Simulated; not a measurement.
System: ZrO2.

The calculation's input:

```
crystal:
  lattice:
    - [-2.1112312874, 2.1112312874, 4.9037569112]
    - [2.1112312874, -2.1112312874, 4.9037569112]
    - [2.1112312874, 2.1112312874, -4.9037569112]
  atoms:
    - { symbol: Zr, position: [0.0, 0.0, 0.0] }
    - { symbol: Zr, position: [0.75, 0.25, 0.5] }
    - { symbol: O, position: [0.7895323763, 0.7895323763, 0.0] }
    - { symbol: O, position: [0.2104676237, 0.2104676237, 0.0] }
    - { symbol: O, position: [0.9604676237, 0.4604676237, 0.5] }
    - { symbol: O, position: [0.5395323763, 0.0395323763, 0.5] }
basis:
  ecutwfc: 520.0
kpoints:
  mp_grid: { grid: [8, 8, 8] }
hamiltonian:
  xc: pbe
scf:
  occupations: { method: gaussian, width: 0.05 }
output:
  forces: true
  stress: true
  eigenvalues: true
  write_density: true
  write_potential: true
  elf: true
  volumetric_format: npy
```

Command:

```sh
dft run input.yaml --threads 2 --pin off --max-ram 4096MiB --backend cpu --events-out ev --progress --plain --runs-dir out
```

Below, planes, directions and counts refer to the conventional cell (a = 4.22 Å, b = 4.22 Å, c = 9.81 Å, α = 90.00°, β = 90.00°, γ = 90.00°).

Space group I4₁/amd; a structure from a database of computed crystals, not necessarily the ambient phase; changed on purpose from its base cell (shift of O3 along [0 0 1], its symmetry partners moved alike: -0.100 A in the relaxed cell; c/a of the conventional cell at fixed volume 2.3227); not relaxed (largest force 0.4 eV/Å).

Level of theory: DFT PBE, scalar-relativistic, plane waves, PAW.

### Predict the valence pseudo-density and electron localisation function between the atoms.

Zr–O (2.06 Å): ρ at the midpoint is about 0.74 e/Å³; the ELF peaks at about 0.80 in the valence shell of O, 0.6 Å from its nucleus, and drops to about 0.20 between the two atoms: no localised pair shows between them.
Zr–O (2.15 Å): ρ at the midpoint is about 0.59 e/Å³; the ELF peaks at about 0.80 in the valence shell of O, 0.6 Å from its nucleus, and drops to about 0.20 between the two atoms; no localised pair shows between them.

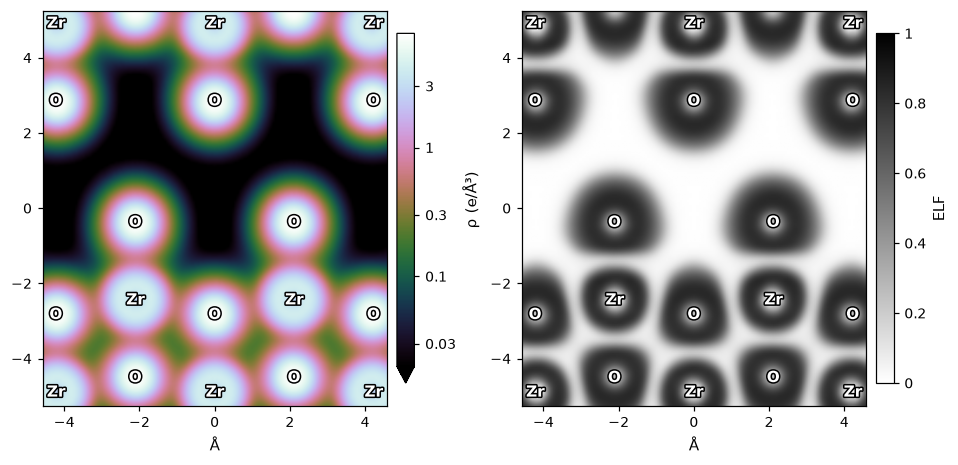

Computed valence pseudo-density and electron localisation function on the (100) plane of the conventional cell, in this order. 

In a PAW calculation such maps are meaningful between the atoms, not at the nuclei.

Timing: the PBE single point behind this (6 atoms in its input) took 15 s on 2 threads of Intel Xeon at 2.5 GHz (Skylake/Cascade Lake), with a peak memory of 0.54 GiB. The host was shared with other jobs. The program was a development build.
